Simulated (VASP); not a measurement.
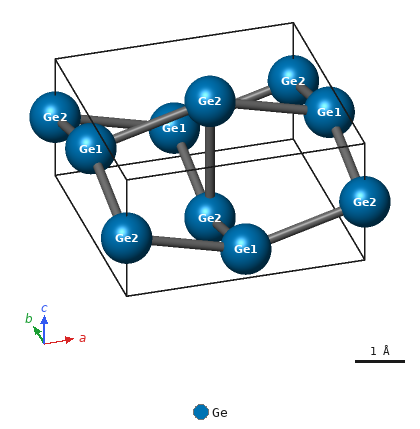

*The starting structure (ball-and-stick view of the cell 2 times as large as that of the calculation, set on its symmetry axes, seen at an oblique angle; atoms are numbered from 1 in the order of the input).*

Near neighbours in the crystal (not all of them lie inside the picture): Ge has 6 Ge at 2.67 to 2.79 Å.

**Run report: Ge, geometry relaxation (part 1 of 2)**

The run: geometry relaxation of Ge (2 atoms in the cell). Method and program: Kohn-Sham DFT of a periodic cell, PBEsol, VASP PAW PBE potentials, recommended (VASP 6.6.1).

The structure derives from a Materials Project entry. The run did not end well.

## INCAR
```
SYSTEM = Ge
ALGO = Fast ; EDIFF = 1E-7
EDIFFG = -0.002 ; ENCUT = 520
GGA = PS ; IBRION = 2
ISIF = 3 ; ISMEAR = 0
LASPH = .TRUE. ; LCHARG = .FALSE.
LREAL = .FALSE. ; LWAVE = .FALSE.
NELM = 4 ; NSW = 80
PREC = Accurate ; PSTRESS = 133.0
SIGMA = 0.02
```

## KPOINTS
```
k-points
0
G
  12 12 12
  0 0 0
```

## POSCAR
```
Ge
1.0
   -2.5744897200      2.5744897200      1.3974126400
    2.5744897200     -2.5744897200      1.3974126400
    2.5744897200      2.5744897200     -1.3974126400
Ge
2
Direct
    0.2500000000      0.7500000000      0.5000000000
    0.5000000000      0.5000000000      0.0000000000
```

Hardware: 1 thread of Intel Xeon (Granite Rapids), 64 GiB of memory available, shared host.

Launch command:
```bash
cat potpaw_PBE.64/Ge_d/POTCAR > POTCAR
mpirun -np 1 vasp_std > vasp.out
```

## OSZICAR
```
N       E                     dE             d eps       ncg     rms          rms(c)
DAV:   1     0.151076063982E+03    0.15108E+03   -0.15087E+04  6070   0.446E+03
DAV:   2     0.807246736050E+01   -0.14300E+03   -0.14077E+03  5868   0.514E+02
DAV:   3    -0.910930776901E+01   -0.17182E+02   -0.16995E+02  6582   0.135E+02
DAV:   4    -0.957663661826E+01   -0.46733E+00   -0.46615E+00  6904   0.257E+01
   1 F= -.65011911E+01 E0= -.65010202E+01  d E =-.650119E+01
       N       E                     dE             d eps       ncg     rms          rms(c)
DAV:   1    -0.467512698608E+03   -0.45840E+03   -0.27577E+03  8290   0.496E+02    0.194E+02
RMM:   2     0.224373586795E+03    0.69189E+03    0.11871E+03  6304   0.145E+03    0.716E+01
RMM:   3     0.382785923471E+03    0.15841E+03    0.50126E+02  8098   0.787E+02    0.119E+02
RMM:   4     0.485977788037E+03    0.10319E+03   -0.72824E+01  7731   0.496E+02
   2 F= 0.48704032E+03 E0= 0.48704045E+03  d E =0.493542E+03
```

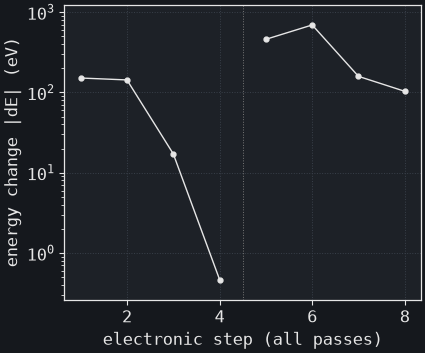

*Convergence of the self-consistent field: energy change |dE| against the electronic step. Each stretch between dotted lines is the SCF of one geometry step of a relaxation.*

The 2 ionic steps take 4 to 4 electronic steps each.

## Parts of OUTCAR
```
SYSTEM = Ge
   EDIFF = 1E-7
   EDIFFG = -0.002
   ENCUT = 520
   GGA = PS
   IBRION = 2
   ISIF = 3
   ISMEAR = 0
   LASPH = .TRUE.
   LREAL = .FALSE.
   NELM = 4
   NSW = 80
   PREC = Accurate
   PSTRESS = 133.0

 ion  position               nearest neighbor table
   1  0.250  0.750  0.500-   2 2.67   2 2.67   2 2.67   2 2.67
   2  0.500  0.500  0.000-   1 2.67   1 2.67   1 2.67   1 2.67

  LATTYP: Found a body centered tetragonal cell.
 ALAT       =     5.1489794400
 C/A-ratio  =     0.5427920839

  Lattice vectors:

 A1 = (  -2.5744897200,   2.5744897200,   1.3974126400)
 A2 = (   2.5744897200,  -2.5744897200,   1.3974126400)
 A3 = (   2.5744897200,   2.5744897200,  -1.3974126400)

Analysis of symmetry for initial positions (statically):
=====================================================================
 Subroutine PRICEL returns:
 Original cell was already a primitive cell.

 Routine SETGRP: Setting up the symmetry group for a
 body centered tetragonal supercell.

 Subroutine GETGRP returns: Found 16 space group operations
 (whereof  8 operations were pure point group operations)
 out of a pool of 16 trial point group operations.

The static configuration has the point symmetry D_2d.
 The point group associated with its full space group is D_4h.

Analysis of symmetry for dynamics (positions and initial velocities):
=====================================================================
 Subroutine PRICEL returns:
 Original cell was already a primitive cell.

 Routine SETGRP: Setting up the symmetry group for a
 body centered tetragonal supercell.

 Subroutine GETGRP returns: Found 16 space group operations
 (whereof  8 operations were pure point group operations)
 out of a pool of 16 trial point group operations.

The dynamic configuration has the point symmetry D_2d.
 The point group associated with its full space group is D_4h.

 Subroutine INISYM returns: Found 16 space group operations
 (whereof  8 operations are pure point group operations),
 and found     1 'primitive' translations

----------------------------------------------------------------------------------------

                                     Primitive cell

  volume of cell :      37.0482

  direct lattice vectors                    reciprocal lattice vectors
    -2.574489720  2.574489720  1.397412640     0.000000000  0.194213244  0.357804120
     2.574489720 -2.574489720  1.397412640     0.194213244  0.000000000  0.357804120
     2.574489720  2.574489720 -1.397412640     0.194213244  0.194213244  0.000000000

  length of vectors
     3.899840602  3.899840602  3.899840602     0.407114938  0.407114938  0.274659004

  position of ions in fractional coordinates (direct lattice)
     0.250000000  0.750000000  0.500000000
     0.500000000  0.500000000  0.000000000

  ion indices of the primitive-cell ions
   primitive index   ion index
                 1           1
                 2           2

----------------------------------------------------------------------------------------

 KPOINTS: k-points

Automatic generation of k-mesh.
 Grid dimensions read from file:
 generate k-points for:   12   12   12

 Generating k-lattice:

  Cartesian coordinates                     Fractional coordinates (reciprocal lattice)
     0.000000000  0.016184437  0.029817010     0.083333333  0.000000000  0.000000000
     0.016184437  0.000000000  0.029817010     0.000000000  0.083333333  0.000000000
     0.016184437  0.016184437  0.000000000     0.000000000  0.000000000  0.083333333

  Length of vectors
     0.033926245  0.033926245  0.022888250

  Shift w.r.t. Gamma in fractional coordinates (k-lattice)
     0.000000000  0.000000000  0.000000000

 Subroutine IBZKPT returns following result:
 ===========================================

 Found    163 irreducible k-points:

 Following reciprocal coordinates:
            Coordinates               Weight
  0.000000  0.000000  0.000000      1.000000
  0.083333  0.000000  0.000000      8.000000
  0.166667  0.000000 -0.000000      8.000000
  0.250000  0.000000 -0.000000      8.000000
  0.333333 -0.000000  0.000000      8.000000
  0.416667  0.000000  0.000000      8.000000
  0.500000  0.000000 -0.000000      4.000000
  0.083333  0.083333  0.000000      8.000000
  0.166667  0.083333 -0.000000     16.000000
  0.250000  0.083333 -0.000000     16.000000
  0.333333  0.083333  0.000000     16.000000
  0.416667  0.083333  0.000000     16.000000
  0.500000  0.083333 -0.000000     16.000000
 -0.416667  0.083333  0.000000     16.000000
 -0.333333  0.083333 -0.000000     16.000000
 -0.250000  0.083333  0.000000     16.000000
 -0.166667  0.083333  0.000000     16.000000
 -0.083333  0.083333  0.000000      4.000000
  0.166667  0.166667 -0.000000      8.000000
  0.250000  0.166667 -0.000000     16.000000
  0.333333  0.166667  0.000000     16.000000
  0.416667  0.166667 -0.000000     16.000000
  0.500000  0.166667 -0.000000     16.000000
 -0.416667  0.166667  0.000000     16.000000
 [... further k-points ...]
   k-points           NKPTS =    163   k-points in BZ     NKDIM =    163   number of bands    NBANDS=     18
   number of dos      NEDOS =    301   number of ions     NIONS =      2
   total plane-waves  NPLWV =  27000
   dimension x,y,z NGX =    30 NGY =   30 NGZ =   30
   dimension x,y,z NGXF=    60 NGYF=   60 NGZF=   60
   ions per type =               2
   NGX,Y,Z   is equivalent  to a cutoff of  12.79, 12.79, 12.79 a.u.
   NGXF,Y,Z  is equivalent  to a cutoff of  25.58, 25.58, 25.58 a.u.
 SYSTEM =  Ge
   PREC   = accura    normal or accurate (medium, high low for compatibility)
   ISTART =      0    job   : 0-new  1-cont  2-samecut
   ICHARG =      2    charge: 1-file 2-atom 10-const
   ISPIN  =      1    spin polarized calculation?
   LNONCOLLINEAR =      F non collinear calculations
   LSORBIT =      F    spin-orbit coupling
   LASPH  =      T    aspherical Exc in radial PAW
   ENCUT  =  520.0 eV  38.22 Ry    6.18 a.u.   7.25  7.25  7.25*2*pi/ulx,y,z
   NELM   =      4;   NELMIN=  2; NELMDL= -5     # of ELM steps
   EDIFF  = 0.1E-06   stopping-criterion for ELM
   LREAL  =      F    real-space projection
   EDIFFG = -.2E-02   stopping-criterion for IOM
   NSW    =     80    number of steps for IOM
   IBRION =      2    ionic relax: 0-MD 1-quasi-New 2-CG
   NFREE  =      1    steps in history (QN), initial steepest desc. (CG)
   ISIF   =      3    stress and relaxation
   ISYM   =      2    0-nonsym 1-usesym 2-fastsym
   POTIM  = 0.5000    time-step for ionic-motion
   TEBEG  =    0.0;   TEEND  =   0.0 temperature during run
   PSTRESS=  133.0 pullay stress
   NELECT =      28.0000    total number of electrons
   NUPDOWN=      -1.0000    fix difference up-down
   EMIN   =  10.00;   EMAX   =-10.00  energy-range for DOS
   EFERMI =   0.00;   METHOD = LEGACY
   ISMEAR =     0;   SIGMA  =   0.02  broadening in eV -4-tet -1-fermi 0-gaus
   EFERMI_NEDOS =   21; number of points for ismear=-14 and -15
   IALGO  =     68    algorithm
   IMIX   =      4    mixing-type and parameters
     AMIX     =   0.40;   BMIX     =  1.00
     AMIX_MAG =   1.60;   BMIX_MAG =  1.00
  volume/ion in A,a.u.               =      18.52       125.01
  Fermi-wavevector in a.u.,A,eV,Ry     =   1.491209  2.817976 30.255333  2.223704
  Thomas-Fermi vector in A             =   2.603893
   LORBIT       =      0    0 simple, 1 ext, 2 COOP (PROOUT), +10 PAW based schemes
   GGA     = PS    functional components
   LHFCALC =     F    Hartree Fock is set to
   AEXX    =    0.0000 exact exchange contribution
   IVDW    =     0    specifies the selected vdW correction
   LEPSILON=     F    determine dielectric tensor
   LRPA    =     F    only Hartree local field effects (RPA)
 conjugate gradient relaxation of ions
 non-spin polarized calculation
 RMM-DIIS sequential band-by-band and
 Gauss-broadening in eV      SIGMA  =   0.02
  energy-cutoff  :      520.00
  volume of cell :       37.05
 maximum number of plane-waves:      1029
 NGX is ok and might be reduce to    30
   NGX = 15   NGY = 15   NGZ = 15

--------------------------------------- Ionic step        1  -------------------------------------------

 number of electron      28.0000000 magnetization

 Free energy of the ion-electron system (eV)
  ---------------------------------------------------
  ext. energy  EPLUGINS =         0.00000000
  ---------------------------------------------------
  free energy    TOTEN  =        -9.57663662 eV

  energy without entropy =       -9.57629486  energy(sigma->0) =       -9.57646574

 E-fermi :   6.6818     XC(G=0): -11.4417     alpha+bet :-12.7291

 val. band max:        6.6766119206   @ k =  -0.1667  -0.1667   0.0833
 cond. band min:       6.6937720204   @ k =   0.5000   0.3333   0.0833
 fundamental gap:      0.0171600999
 Fermi energy:         6.6817794624

 k-point     1 :       0.0000    0.0000    0.0000
  band No.  band energies     occupation
      1     -17.5453      2.00000
      2     -17.4689      2.00000
      3     -17.4582      2.00000
      4     -17.4358      2.00000
      5     -17.3277      2.00000
      6     -17.3275      2.00000
      7     -17.3210      2.00000
      8     -17.3208      2.00000
      9     -17.2743      2.00000
     10     -17.2158      2.00000
     11      -6.6393      2.00000
     12       2.6810      2.00000
     13       4.3192      2.00000
     14       4.3193      2.00000
     15       9.8486      0.00000
     16      14.2885      0.00000
     17      14.8465      0.00000
     18      15.1171      0.00000

 k-point     2 :       0.0833    0.0000    0.0000
  band No.  band energies     occupation
      1     -17.5421      2.00000
      2     -17.4594      2.00000
      3     -17.4544      2.00000
      4     -17.4243      2.00000
      5     -17.3354      2.00000
      6     -17.3345      2.00000
      7     -17.3216      2.00000
      8     -17.3210      2.00000
      9     -17.2760      2.00000
     10     -17.2187      2.00000
     11      -6.4693      2.00000
     12       2.4060      2.00000
     13       4.3136      2.00000
     14       4.9106      2.00000
     15      10.1716      0.00000
     16      13.1881      0.00000
     17      13.7938      0.00000
     18      14.1635      0.00000
```

The PBEsol cell relaxation behind this (2 atoms in its input) lasted 36 s of wall time on one MPI rank of Intel Xeon 6975P-C (Granite Rapids). The machine was shared, so the time is rough.
